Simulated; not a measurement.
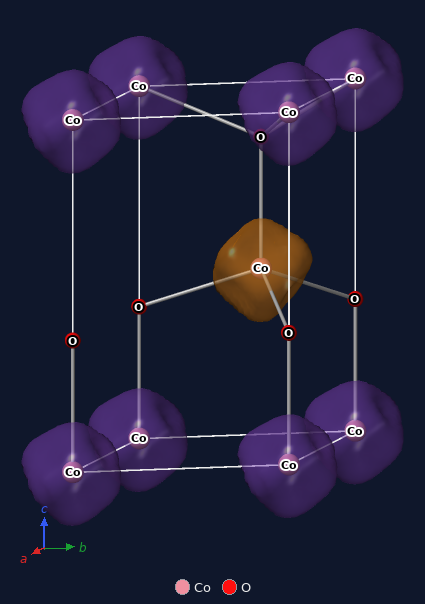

*CoO. Isosurfaces of the spin density (up minus down) at +0.4 (orange) and −0.4 e/Å³ (purple), seen slightly off an axis. Sticks mark near contacts.*

Space group P6₃mc (the run itself found P3m1); a cell that goes back to a database of computed crystals (as listed there, or changed since), not necessarily the ambient phase; the SCF solution may not be the lowest one; Hubbard U of 3.32 eV on Co d only; PAW files of the earlier set (soft_1); spin-polarised.

Computed with an electronic-structure code, DFT PBE+U, scalar-relativistic, plane waves, PAW.

Core electrons are frozen (PAW), and the valence fields are smoothed inside the atomic spheres.

Which atoms carry the moments, and with what signs?

Answer. The largest spin moments sit on Co: +2.4 μB and −2.4 μB in one cell of 4 atoms, with smaller moments on other sites: O (±0.09 μB): antiferromagnetic in this solution, which needn't be the ground state, with some nearest magnetic neighbours parallel and some opposed. The cell of the calculation (4 atoms) carries 0.0 μB of net spin moment.

The PBE+U single point behind this (4 atoms in its input) took 1.8 min (wall time) on 2 threads of Arm Neoverse N1, with a peak memory of 1.1 GiB. Command: `dft run input.yaml --threads 2 --pin off --max-ram 4096MiB --backend cpu --events-out ev --progress --plain --runs-dir out`. The host was shared, and the program was a development build.
